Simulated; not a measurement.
## Electronic structure of Ni₈HO (slab) in real space

Input file:

```
crystal:
  lattice:
    - [4.9188979732, 0.0, 0.0]
    - [-1.2297244933, 2.1299453017, 0.0]
    - [0.0, 0.0, 25.9043950656]
  atoms:
    - { symbol: Ni, position: [0.3333333333, 0.3333333333, 0.3281296467], spin: 0.77 }
    - { symbol: Ni, position: [0.8333333333, 0.3333333333, 0.3281296467], spin: 0.77 }
    - { symbol: Ni, position: [0.6666666667, 0.6666666667, 0.4056505339], spin: 0.77 }
    - { symbol: Ni, position: [0.1666666667, 0.6666666667, 0.4056505339], spin: 0.77 }
    - { symbol: Ni, position: [0.0, 0.0, 0.4831714211], spin: 0.77 }
    - { symbol: Ni, position: [0.5, 0.0, 0.4831714211], spin: 0.77 }
    - { symbol: Ni, position: [0.3333333333, 0.3333333333, 0.5606923083], spin: 0.77 }
    - { symbol: Ni, position: [0.8333333333, 0.3333333333, 0.5606923083], spin: 0.77 }
    - { symbol: O, position: [0.3333333333, 0.8333333333, 0.6170534006], spin: 1.0 }
    - { symbol: H, position: [0.2930669178, 0.6461418201, 0.6510244699] }
basis:
  ecutwfc: 420
kpoints:
  mp_grid: { grid: [7, 13, 1] }
hamiltonian:
  xc: pbe
  dispersion: d3bj
scf:
  occupations: { method: gaussian, width: 0.1 }
output:
  forces: true
  eigenvalues: true
  populations: true
  write_density: true
  write_potential: true
  elf: true
  volumetric_format: npy
magnetization:
  spin_polarized: true
relax:
  adjacent_minimum: "off"
  f_tol: 0.03
  max_steps: 70
  constraints: [{ sites: [0, 1, 2, 3] }]
efield:
  axis: 3
  dipole_correction: true
```

Launched as:

```sh
dft run input.yaml --threads 8 --pin off --max-ram 22528MiB --backend cpu --events-out ev --progress --plain --runs-dir out
```

The fields are those of the run's last geometry, not of the input's.

The SCF solution may not be the lowest one; spin-polarised.

All numbers below come from DFT PBE+D3(BJ), scalar-relativistic, plane waves, PAW.

Core electrons are frozen (PAW), and the valence fields are smoothed inside the atomic spheres.

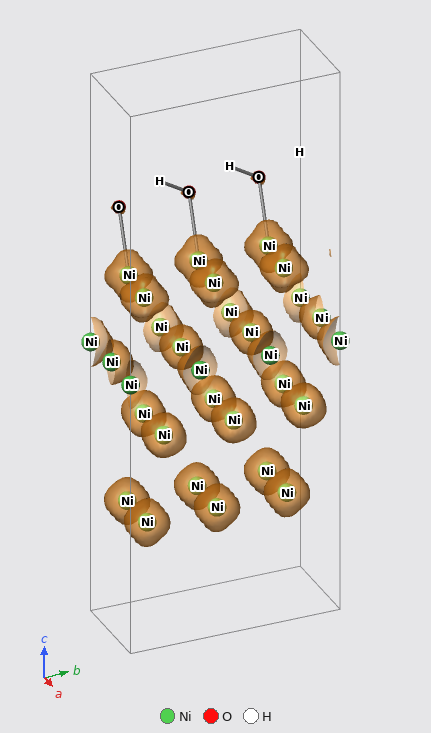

Figure 1. Isosurface of the magnetisation density (up minus down) at +0.2 e/Å³ (orange), seen slightly off an axis. Sticks mark near contacts.

Describe the spin distribution.

Answer. The largest spin moments sit on Ni: +0.7 μB (×8) in one cell of 10 atoms: parallel main moments (a ferromagnetic arrangement) in this solution. The cell of the calculation (10 atoms) carries 5.6 μB of net spin moment.

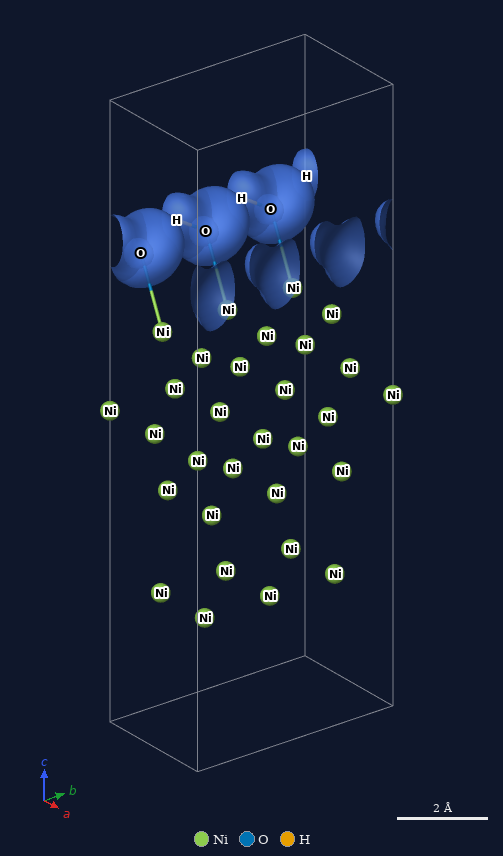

Figure 2. Isosurface of the electron localisation function at 0.65 (blue), seen slightly off an axis. Only the valence region is drawn (cores and ρ < 0.01 e/Å³ removed). Sticks mark near contacts.

Identify the bonds, lone pairs and shells in this picture.

Answer. The surface consists of one joined region spread over several atoms (H, O), in which their bonds and any lone pairs are merged, counted in one cell of 10 atoms. Counts are for one cell; the picture repeats the cell along the surface. Profiles from the grid: O–H (1.00 Å): the ELF climbs to about 0.95 towards the hydrogen, as it does in any bond to H: a covalent bond by its length. Ni–O (1.96 Å): the ELF peaks at about 0.85 in the valence shell of O, 0.6 Å from its nucleus, and is about 0.20 at the midpoint; no localised pair shows between them.

Run time: a run of the PBE+D3(BJ) relaxation behind this (10 atoms in its input) took 13 min of wall time on 8 threads of Arm Neoverse V2, with a peak memory of 2.8 GiB. The host was shared, so the time is rough. The program was a development build.
